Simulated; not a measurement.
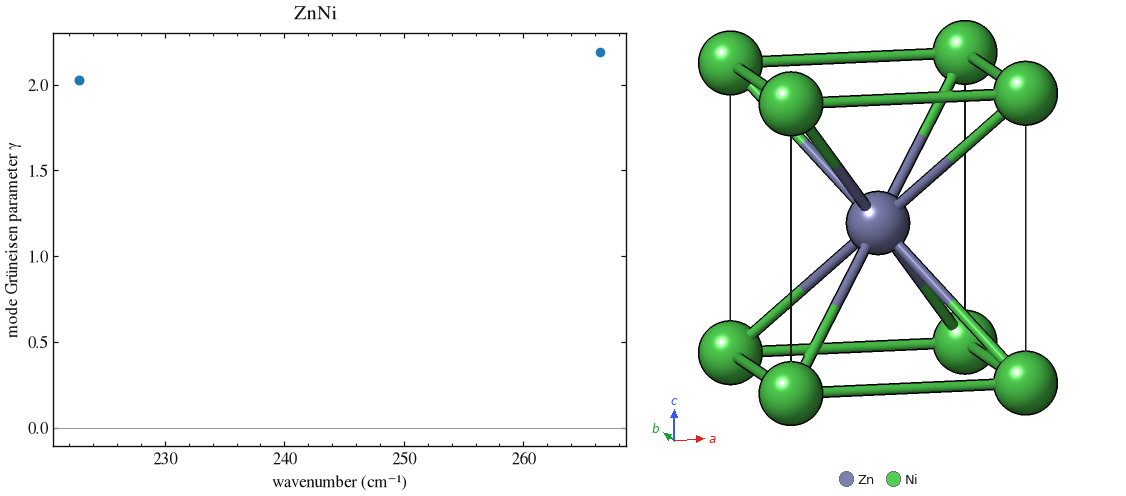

The plot gives the computed mode Grüneisen parameters against frequency for ZnNi, space group P4/mmm (No. 123). The cell is drawn beside the plot.

The given structure:
```yaml
crystal:
  lattice:
    - [2.66416, 0.00000, 0.00000]
    - [0.00000, 2.66416, 0.00000]
    - [0.00000, 0.00000, 3.23554]
  atoms:
    - { symbol: Zn, position: [0.50000, 0.50000, 0.50000] }
    - { symbol: Ni, position: [0.00000, 0.00000, 0.00000] }
```

Method: mode Grüneisen parameters, minus d ln(frequency) over d ln(volume), from cells at 0.98 and 1.02 times the rest volume with shape and atoms relaxed, modes matched by rank; plane waves with PAW datasets, Γ-centred k mesh. Level: PBEsol, no spin polarisation.

wave cutoff 420 eV; k mesh 16×16×14; occupations Fermi–Dirac; smearing width 0.15 eV; phonon method linear response; q mesh 1×1×1.

Question: What range do the mode Grüneisen parameters cover, and does any mode soften under pressure?

Answer: They run from 2.03 to 2.19; none is negative, so every mode shown stiffens under compression.

Caveats: metal sensitive to the k mesh; no spin polarisation, a magnetic state may lie lower.

Wall times: PBEsol fixed-volume relaxation (2 runs, 2 atoms), 35 to 36 s each; PBEsol cell relaxation (2 atoms), 59 s; PBEsol phonon run (3 runs), 1.9 to 2.2 min each. They ran on one thread of Arm Neoverse V2. This isn't a like-for-like benchmark. The hosts were shared, so the times are rough. The program was a development build.
